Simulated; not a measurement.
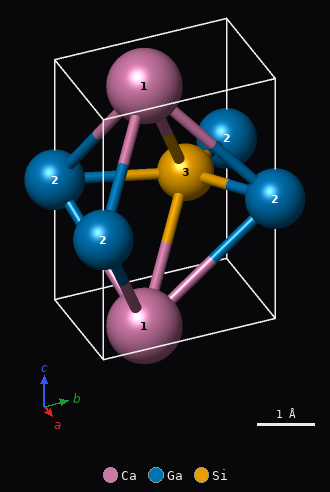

**Figure 1.** The structure (ball-and-stick view of the cell of the calculation, seen slightly off an axis; atoms are numbered from 1 in the order of the input). Near neighbours in the crystal (not all of them lie inside the picture): Ca has 6 Ga at 3.24 Å and 6 Si at 3.24 Å; Ga has 6 Ca at 3.24 Å and 3 Si at 2.37 Å; Si has 6 Ca at 3.24 Å and 3 Ga at 2.37 Å.

**Single-point calculation, with input and output: CaGaSi**

System: CaGaSi (P-6m2, 3 atoms in the cell).
Method: DFT, PBEsol, all-electron LAPW, scalar-relativistic, no spin polarisation.

The structure derives from a Materials Project entry. Figures and captions count atoms from 1; the log counts them from 0 in places.

Input file:
```yaml
crystal:
  lattice:
    - [4.1079182483, 0.0, 0.0]
    - [-2.0539591241, 3.5575615597, 0.0]
    - [0.0, 0.0, 4.40848383]
  atoms:
    - { symbol: Ca, position: [0.6666666667, 0.3333333333, 0.0] }
    - { symbol: Ga, position: [0.0, 0.0, 0.5] }
    - { symbol: Si, position: [0.3333333333, 0.6666666667, 0.5] }
kpoints:
  mp_grid: { grid: [9, 9, 7] }
scf:
  occupations: { method: fermi_dirac, width: 0.05 }
hamiltonian:
  xc: pbesol
  pseudopotentials: { kind: all_electron, lapw: { basis_error: 0.001 } }
output:
  forces: true
  stress: true
  eigenvalues: true
  populations: true
```

Run on 1 thread of AMD EPYC (Zen 5), 16 GiB of memory available, shared host.

Launched with:
```bash
dft run input.yaml --threads 1 --pin off --max-ram 3072MiB --backend cpu --events-out ev --progress --plain --runs-dir out
```

What the program printed:
```
Ca: projections on atomic orbitals take those of the free atom 1s2 2s2 2p6 3s2 3p6 4s2, of charge +0.00 (hamiltonian.pseudopotentials.projection_atoms)
Ga: projections on atomic orbitals take those of the free atom 1s2 2s2 2p6 3s2 3p6 3d10 4s2 4p1, of charge +0.00 (hamiltonian.pseudopotentials.projection_atoms)
Si: projections on atomic orbitals take those of the free atom 1s2 2s2 2p6 3s2 3p2, of charge +0.00 (hamiltonian.pseudopotentials.projection_atoms)
LAPW: plane waves up to 8.614 Å⁻¹, error target 1.0e-3 eV per atom; small_component_spin mean_spin; Si in spheres of 1.080 Å, 12 of its electrons in bands, Dirac shells []; Ca in spheres of 1.291 Å, 16 of its electrons in bands, Dirac shells []; Ga in spheres of 1.291 Å, 21 of its electrons in bands, Dirac shells [] (how accurate: hamiltonian.pseudopotentials.lapw.basis_error, Limitations)
Engine: dft, x86_64-unknown-linux-gnu
Pseudopotentials: kind: all_electron
Pseudopotential: Ca, LAPW, valence charge 16, lapw/all_electron/scalar/gaussian/Ca, Koelling and Harmon's equation, gaussian nucleus
Pseudopotential: Ga, LAPW, valence charge 21, lapw/all_electron/scalar/gaussian/Ga, Koelling and Harmon's equation, gaussian nucleus
Pseudopotential: Si, LAPW, valence charge 12, lapw/all_electron/scalar/gaussian/Si, Koelling and Harmon's equation, gaussian nucleus
Functional definition: PBEsol
  exchange = pbesol_x
  correlation = pbesol_c
Crystal: 3 atoms, lattice volume = 64.426 Å³
Basis set: ecut = 282.7246893910256 eV, 721 PW (Γ), exchange–correlation at level 2
Bands: 30, of which v1, the nominal top of the filled ones, is band 25 counted from 1 (24 counted from 0)
Symmetry: 12 space group operations
Space group: P-6m2 (ITA 187), of the structure as read, at distance tolerance 4.0e-5 Å
k-points: 48 of 567 (time reversal used)
Non-local potential: Ca, projectors of the file, none
Non-local potential: Ga, projectors of the file, none
Non-local potential: Si, projectors of the file, none
Initial density: superposition of atomic densities (chi_scale 0.1, normalization cell, long waves kept (reshape's long-wave potential 0.00 eV rms))
Initial wavefunctions: plane waves of lowest kinetic energy (no species holds an atomic orbital)
Functional: x = pbesol(κ = 0.804, μ = 0.12345679012345678), c = pbesol(β = 0.046)
iter 1 solved again at ethr=6.28e-4 eV; its pass at ethr=1.00e-1 eV (dr2=3.08e-1 eV) is discarded
SCF iter   1: F=—  HF=-79230.988658 eV  |F-HF|=—  |Δ(HF+E_count)|=         —  Δρ=1.99e-2  dr2=3.10e-1  ethr=6.28e-4  ⟨swp⟩=2.4  Hψ=9155  notcnv=0
preconditioner: auto → Kerker (q_TF=auto, 2.607 Å⁻¹)  [metal: Δε(μ)=0.027 eV  Ē_g=15.550 eV  σ=0.050 eV  W_gap=0.13  n_scr=20 (ndim 8)  ℏωp=23.1 eV  f_vac=0.000  D(μ)=1.31/eV (n_scr^D=8)]
SCF iter   2: F=—  HF=-79230.898700 eV  |F-HF|=—  |Δ(HF+E_count)|=   9.00e-2  Δρ=1.34e-2  dr2=1.89e-1  ethr=6.28e-4  ⟨swp⟩=2.1  Hψ=4424  notcnv=0
SCF iter   3: F=—  HF=-79230.861076 eV  |F-HF|=—  |Δ(HF+E_count)|=   3.76e-2  Δρ=9.47e-3  dr2=1.04e-1  ethr=3.86e-4  ⟨swp⟩=2.0  Hψ=4209  notcnv=0
SCF iter   4: F=—  HF=-79230.838918 eV  |F-HF|=—  |Δ(HF+E_count)|=   2.22e-2  Δρ=2.95e-3  dr2=1.50e-2  ethr=2.11e-4  ⟨swp⟩=2.0  Hψ=4276  notcnv=0
iter 5 solved again at ethr=2.16e-6 eV; its pass at ethr=3.07e-5 eV (dr2=1.06e-3 eV) is discarded
SCF iter   5: F=—  HF=-79230.834968 eV  |F-HF|=—  |Δ(HF+E_count)|=         —  Δρ=9.29e-4  dr2=1.06e-3  ethr=2.16e-6  ⟨swp⟩=2.0  Hψ=7108  notcnv=0
the basis was enlarged: its passes take 96.2 KiB over the memory plan, 1 of 1 planned eigensolver slots
SCF iter   6: F=—  HF=-79230.834678 eV  |F-HF|=—  |Δ(HF+E_count)|=   2.90e-4  Δρ=3.12e-4  dr2=8.01e-5  ethr=2.16e-6  ⟨swp⟩=2.4  Hψ=4186  notcnv=0
SCF iter   7: F=—  HF=-79230.834668 eV  |F-HF|=—  |Δ(HF+E_count)|=   9.87e-6  Δρ=1.19e-4  dr2=2.46e-5  ethr=1.63e-7  ⟨swp⟩=2.1  Hψ=4171  notcnv=0
SCF iter   8: F=—  HF=-79230.834661 eV  |F-HF|=—  |Δ(HF+E_count)|=   6.57e-6  Δρ=2.93e-5  dr2=1.32e-6  ethr=5.02e-8  ⟨swp⟩=2.1  Hψ=4173  notcnv=0
SCF iter   9: F=—  HF=-79230.834661 eV  |F-HF|=—  |Δ(HF+E_count)|=   2.78e-7  Δρ=1.33e-5  dr2=2.00e-7  ethr=2.69e-9  ⟨swp⟩=2.3  Hψ=4181  notcnv=0
SCF iter  10: F=-79230.834661 eV  HF=-79230.834661 eV  |F-HF|=1.94e-8  |Δ(HF+E_count)|=   7.14e-9  Δρ=5.25e-6  dr2=2.96e-8  ethr=4.08e-10  ⟨swp⟩=2.3  Hψ=4180  notcnv=0
SCF 1 converged in 10 iterations: F = -79230.834661 eV  dr2 = 2.96e-8
```

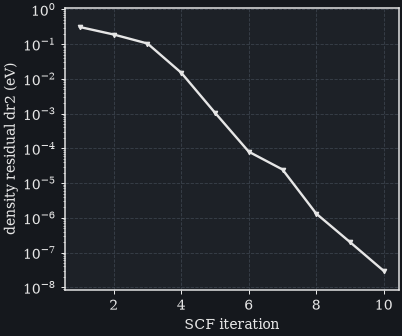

**Figure 2.** Convergence of the self-consistent field: density residual dr2 against the SCF iteration. The residual falls at every step.

```
SCF converged after 10 iterations
Free energy (F): -79230.834661 eV
Harris-Foulkes:  -79230.834661 eV  (|F-HF|=1.94e-8)
Internal energy: -79230.824958 eV  (E = F + TS)
E sigma→0 (E₀):  -79230.829809 eV
Entropy (-TS):   -0.009703 eV (-3.234 meV/atom)
Fermi energy:    9.701369 eV
--- Per-component energies (eV) ---
  E_band       = -3564.819220
  E_kinetic    = 80424.487981
  E_xc         = -3534.068941
  E_electrostatic = -156121.243997  (all electrons and nuclei)
  E_smearing   = -0.009703  (= −TS)
  E_closure    = 0.000000  (closes the sum)
  E_atoms      = -79218.161651  (free atoms, spherical and without spin; not in F)
  Σ components = -79230.834661   (vs F -79230.834661, Δ=0.00e0)
  Basis errors (estimates in eV, not in F): energy 3.5e-4 per atom: plane waves 3.0e-4 (1.7e-4 summed), levels above the bands 5.4e-36, relativity 1.0e-8, radial functions 4.2e-5, core shells 1.4e-6; eigenvalues (radial functions only) 2.9e-6; not estimated: angular momenta, meshes, grids; target (lapw.basis_error) 1.0e-3; muffin-tin radii Si 1.080 Å, Ca 1.291 Å, Ga 1.291 Å
--- Forces (eV/Å), atoms counted from 1 ---
  atom   1  Ca    -0.00000000    -0.00000000     0.00000000
  atom   2  Ga    -0.00000000     0.00000000     0.00000000
  atom   3  Si     0.00000000    -0.00000000     0.00000000
  max |Σ_I F_I| component: 8.10e-18 eV/Å
--- Stress (GPa, compression-positive) ---
       -0.950800       0.000000      -0.000000
       -0.000000      -0.950800       0.000000
       -0.000000       0.000000      -1.976862
  P = ⅓ Tr σ = -1.2928 GPa (-12.928 kbar)
--- Band table (eV; the first three rows and the last of 48) ---
  k-point 0: bands = ["-318.4954", "-318.4848", "-318.4848", "-133.9525", "-124.2735", "-84.8515", "-84.8515", "-84.8458", "-80.5555", "-80.5555", "-80.5346", "-31.2472", "-12.4137", "-12.3037", "-12.3037", "-5.5018", "-5.5018", "-5.4683", "-5.3920", "-5.3920", "-1.1667", "7.6345", "8.2791", "8.2791", "9.6382", "10.0753", "12.2132", "12.2132", "13.2180", "13.2180"]
  k-point 1: bands = ["-318.4954", "-318.4848", "-318.4848", "-133.9525", "-124.2735", "-84.8515", "-84.8515", "-84.8458", "-80.5555", "-80.5555", "-80.5346", "-31.2469", "-12.4218", "-12.3031", "-12.3031", "-5.5022", "-5.5022", "-5.4668", "-5.3921", "-5.3921", "-1.0755", "6.7832", "8.3619", "8.3619", "10.1594", "10.5513", "11.6936", "11.6936", "13.4596", "13.4596"]
  k-point 2: bands = ["-318.4954", "-318.4848", "-318.4848", "-133.9525", "-124.2735", "-84.8515", "-84.8515", "-84.8458", "-80.5555", "-80.5555", "-80.5346", "-31.2464", "-12.4400", "-12.3019", "-12.3019", "-5.5030", "-5.5030", "-5.4635", "-5.3925", "-5.3925", "-0.8520", "5.6405", "8.5723", "8.5723", "10.4065", "11.1261", "11.1261", "11.8181", "12.7409", "12.7409"]
  k-point 47: bands = ["-318.4954", "-318.4848", "-318.4848", "-133.9525", "-124.2735", "-84.8516", "-84.8515", "-84.8458", "-80.5555", "-80.5555", "-80.5346", "-31.2401", "-12.4295", "-12.3559", "-12.3543", "-5.5118", "-5.4733", "-5.4119", "-5.4018", "-5.4011", "1.7750", "2.4373", "5.4150", "7.6695", "8.2937", "11.9760", "13.5324", "13.6099", "13.8356", "14.2588"]
--- Löwdin populations: 3 sites ---
  site symbol       q [e]
     0     Ca     18.2726
     1     Ga     31.8853
     2     Si     14.5026
  spilling = 0.005224 (of n_electrons = 65.000000)
```

Summary:

```csv
quantity,value
outcome,converged
space group (tolerance 0.01 Å),P-6m2 (187)
electrons in bands (core shells apart),49
free energy,−79230.8347 eV
Fermi energy,9.701 eV
pressure,−1.29 GPa
largest force (length of the vector),under 0.001 eV/Å
wall time,13 s
peak memory,0.44 GiB
```
